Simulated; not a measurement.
## NiSi: 8 runs along one coordinate

System: NiSi (P2₁/c, 8 atoms in the cell).
Method: DFT PBEsol, scalar-relativistic, plane waves, PAW, no spin polarisation.

The 8 runs differ only in the geometry, by a shift of atoms along one path in a fixed cell. The shift s is measured from run 5: Ni6 moves along the Cartesian direction (0.00, −1.00, 0.00), and Si1, Si2, Si3, Si4, Ni5, Ni7 and Ni8 with it in fixed proportion. The structure derives from an entry of the Crystallography Open Database.

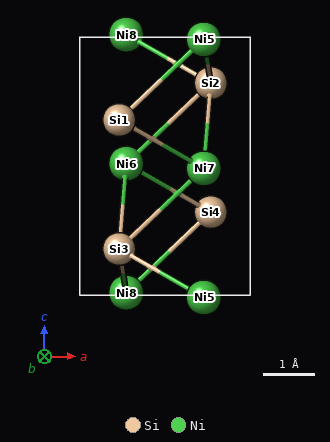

Figure 1. The structure of run 5 (ball-and-stick view of the cell of the calculation, set on other vectors, along the b axis; atoms are numbered from 1 in the order of the input). An atom can appear more than once, as a periodic image.

## Input of run 5
```yaml
crystal:
  lattice:
    - [5.0878283015, 0.0, 0.0]
    - [0.0, 3.3577715394, 0.0]
    - [0.0, 0.0, 5.527830097]
  atoms:
    - { symbol: Si, position: [0.3214276689, 0.7689837763, 0.0865554891] }
    - { symbol: Si, position: [0.1785723311, 0.2310162237, 0.5865554891] }
    - { symbol: Si, position: [0.8214276689, 0.7689837763, 0.4134445109] }
    - { symbol: Si, position: [0.6785723311, 0.2310162237, 0.9134445109] }
    - { symbol: Ni, position: [0.0093007299, 0.2723362427, 0.1873863599] }
    - { symbol: Ni, position: [0.4906992701, 0.7276637573, 0.6873863599] }
    - { symbol: Ni, position: [0.5093007299, 0.2723362427, 0.3126136401] }
    - { symbol: Ni, position: [0.9906992701, 0.7276637573, 0.8126136401] }
basis:
  ecutwfc: 420
kpoints:
  mp_grid: { grid: [8, 12, 8] }
hamiltonian:
  xc: pbesol
scf:
  occupations: { method: gaussian, width: 0.15 }
output:
  forces: true
  stress: true
  eigenvalues: true
```

Command:
```bash
dft run input.yaml --threads 2 --pin off --max-ram 5120MiB --backend cpu --events-out ev --progress --plain --runs-dir out
```

Lattice vectors (Å) and fractional positions of run 5:
```
   5.087828    0.000000    0.000000
   0.000000    3.357772    0.000000
   0.000000    0.000000    5.527830
Si  0.321428  0.768984  0.086555
Si  0.178572  0.231016  0.586555
Si  0.821428  0.768984  0.413445
Si  0.678572  0.231016  0.913445
Ni  0.009301  0.272336  0.187386
Ni  0.490699  0.727664  0.687386
Ni  0.509301  0.272336  0.312614
Ni  0.990699  0.727664  0.812614
```

Run 2 differs from it as follows:
```diff
-    - { symbol: Si, position: [0.3214276689, 0.7689837763, 0.0865554891] }
-    - { symbol: Si, position: [0.1785723311, 0.2310162237, 0.5865554891] }
-    - { symbol: Si, position: [0.8214276689, 0.7689837763, 0.4134445109] }
-    - { symbol: Si, position: [0.6785723311, 0.2310162237, 0.9134445109] }
-    - { symbol: Ni, position: [0.0093007299, 0.2723362427, 0.1873863599] }
-    - { symbol: Ni, position: [0.4906992701, 0.7276637573, 0.6873863599] }
-    - { symbol: Ni, position: [0.5093007299, 0.2723362427, 0.3126136401] }
-    - { symbol: Ni, position: [0.9906992701, 0.7276637573, 0.8126136401] }
+    - { symbol: Si, position: [0.3214276689, 0.7246882982, 0.0865554891] }
+    - { symbol: Si, position: [0.1785723311, 0.2753117018, 0.5865554891] }
+    - { symbol: Si, position: [0.8214276689, 0.7246882982, 0.4134445109] }
+    - { symbol: Si, position: [0.6785723311, 0.2753117018, 0.9134445109] }
+    - { symbol: Ni, position: [0.0093007299, 0.2202183431, 0.1873863599] }
+    - { symbol: Ni, position: [0.4906992701, 0.7797816569, 0.6873863599] }
+    - { symbol: Ni, position: [0.5093007299, 0.2202183431, 0.3126136401] }
+    - { symbol: Ni, position: [0.9906992701, 0.7797816569, 0.8126136401] }
```

## Results, with one run withheld

| run | shift s of Ni6 (Å) | free energy per atom, from the lowest run given (meV) | pressure (GPa) | force along the path (eV/Å) |
| --- | --- | --- | --- | --- |
| 1 | −0.2750 | 69.96 | 1.41 | 5.689 |
| 2 | −0.1750 | ? | ? | ? |
| 3 | −0.0500 | 0.00 | 0.04 | −0.708 |
| 4 | −0.0250 | 3.32 | 0.10 | −1.417 |
| 5 | 0.0000 | 8.86 | 0.21 | −2.127 |
| 6 | 0.0500 | 26.60 | 0.55 | −3.553 |
| 7 | 0.0750 | 38.82 | 0.79 | −4.269 |
| 8 | 0.1000 | 53.28 | 1.08 | −4.982 |

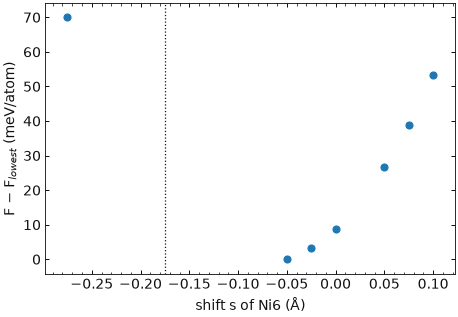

Figure 2. Free energy per atom of the runs given; the dotted line marks run 2.

Estimate the energy of run 2 from the others.

A cubic polynomial in the coordinate, fitted to the 7 runs given, misses them by at most 0.01 meV per atom. With x = s + 0.0179, it reads F = 4.663 + 202.21 x + 1779.7 x² + 20.882 x³ (meV per atom). At run 2 it gives 16.74 meV per atom, and the run itself gives 16.61. The slope of the fit gives a force −dF/ds of 2.843 eV/Å along the path (summed over the atoms that move), and the printed forces give 2.839 eV/Å. The fit has its minimum at s = −0.0748 Å.

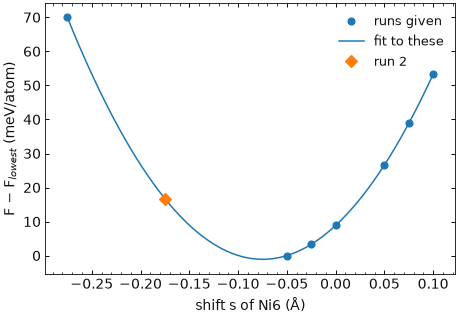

Figure 3. The fit and the withheld run.

## Output, shortened to warnings, some set-up lines, iterations and results (run 2)
```
Basis set: ecut = 420 eV, 1845 PW (Γ), exchange–correlation on 72×48×80 points (8 copies of the dense FFT grid, shifted against one another)
Symmetry: 4 space group operations
k-points: 250 of 768
Initial density: superposition of atomic densities (neutral atoms: chi_scale 0, normalization atom), corrected by the library's trained network
[...]
SCF iter   1: F=—  HF=-25710.484619 eV  |F-HF|=—  |Δ(HF+E_count)|=         —  Δρ=1.60e-2  dr2=1.26e-1  ethr=1.77e-3  ⟨swp⟩=6.9  Hψ=51160  notcnv=0
SCF iter   2: F=—  HF=-25710.464655 eV  |F-HF|=—  |Δ(HF+E_count)|=   2.00e-2  Δρ=3.80e-3  dr2=6.91e-3  ethr=1.43e-4  ⟨swp⟩=2.8  Hψ=26451  notcnv=0  defer=290
SCF iter   3: F=—  HF=-25710.463589 eV  |F-HF|=—  |Δ(HF+E_count)|=   1.07e-3  Δρ=1.11e-3  dr2=7.10e-4  ethr=7.85e-6  ⟨swp⟩=1.2  Hψ=13426  notcnv=0  defer=290
SCF iter   4: F=—  HF=-25710.463388 eV  |F-HF|=—  |Δ(HF+E_count)|=   2.01e-4  Δρ=2.37e-4  dr2=4.88e-5  ethr=8.07e-7  ⟨swp⟩=2.2  Hψ=18736  notcnv=0  defer=290
SCF iter   5: F=—  HF=-25710.463424 eV  |F-HF|=—  |Δ(HF+E_count)|=   3.54e-5  Δρ=5.24e-5  dr2=2.77e-6  ethr=5.55e-8  ⟨swp⟩=2.2  Hψ=19462  notcnv=0  defer=290
SCF iter   6: F=—  HF=-25710.463423 eV  |F-HF|=—  |Δ(HF+E_count)|=   5.50e-7  Δρ=1.93e-5  dr2=2.30e-7  ethr=3.14e-9  ⟨swp⟩=2.0  Hψ=19893  notcnv=0  defer=290
SCF iter   7: F=-25710.463423 eV  HF=-25710.463423 eV  |F-HF|=6.23e-9  |Δ(HF+E_count)|=   3.47e-9  Δρ=4.44e-6  dr2=1.59e-8  ethr=1.14e-10  ⟨swp⟩=9.0  Hψ=54810  notcnv=0
SCF 1 converged in 7 iterations: F = -25710.463423 eV  dr2 = 1.59e-8
SCF converged after 7 iterations
Free energy (F): -25710.463423 eV
Harris-Foulkes:  -25710.463423 eV  (|F-HF|=6.23e-9)
Internal energy: -25710.442326 eV  (E = F + TS)
E sigma→0 (E₀):  -25710.452874 eV
Entropy (-TS):   -0.021098 eV (-2.637 meV/atom)
Fermi energy:    15.108301 eV
--- Per-component energies (eV) ---
  E_band       = -1272.789462
  E_kinetic    = 1316.354218
  E_local      = -17727.371718  (includes V_loc(G=0)·N_el)
  E_nonlocal   = 2640.241866
  E_hartree    = 7619.648742
  E_xc         = -568.532521
  E_vxc        = -640.377756  (∫ρ·V_xc dr)
  E_paw        = -8373.225037  (= ΣΔE_a)
  E_vpaw       = -2100.944202  (= ΣTr[D̂ρ^β])
  E_aug_tail   = 0.002023  (compensation charges beyond the density's cutoff)
  E_ewald      = -10618.475296
  E_core_change = 0.915398  (= ΣΔE_core)
  E_smearing   = -0.021098  (= −TS)
  E_closure    = 0.000000  (closes the sum)
  Σ components = -25710.463423   (vs F -25710.463423, Δ=0.00e0)
--- Forces (eV/Å), atoms counted from 1 ---
  atom   1  Si    -0.09842354     0.21458242    -0.00301104
  atom   2  Si     0.09842354    -0.21458242    -0.00301104
  atom   3  Si    -0.09842354     0.21458242     0.00301104
  atom   4  Si     0.09842354    -0.21458242     0.00301104
  atom   5  Ni     0.00349530     0.52742817     0.07770332
  atom   6  Ni    -0.00349530    -0.52742817     0.07770332
  atom   7  Ni     0.00349530     0.52742817    -0.07770332
  atom   8  Ni    -0.00349530    -0.52742817    -0.07770332
  max |Σ_I F_I| component: 1.39e-17 eV/Å
--- Stress (GPa, compression-positive) ---
        0.090141      -0.171957      -0.000000
       -0.171957       0.708844      -0.000000
       -0.000000      -0.000000       0.275199
  P = ⅓ Tr σ = 0.3581 GPa (3.581 kbar)
```

Notes: The run has no spin polarisation, so a magnetic state may lie lower.

Timing: 8 timed runs behind this (PBEsol single point; inputs of 8 atoms) needed 22 to 25 s of wall time each (median 23 s), on 2 threads of Intel Xeon Platinum 8375C (Ice Lake). The hosts were shared, so the times are rough. The program was a development build.
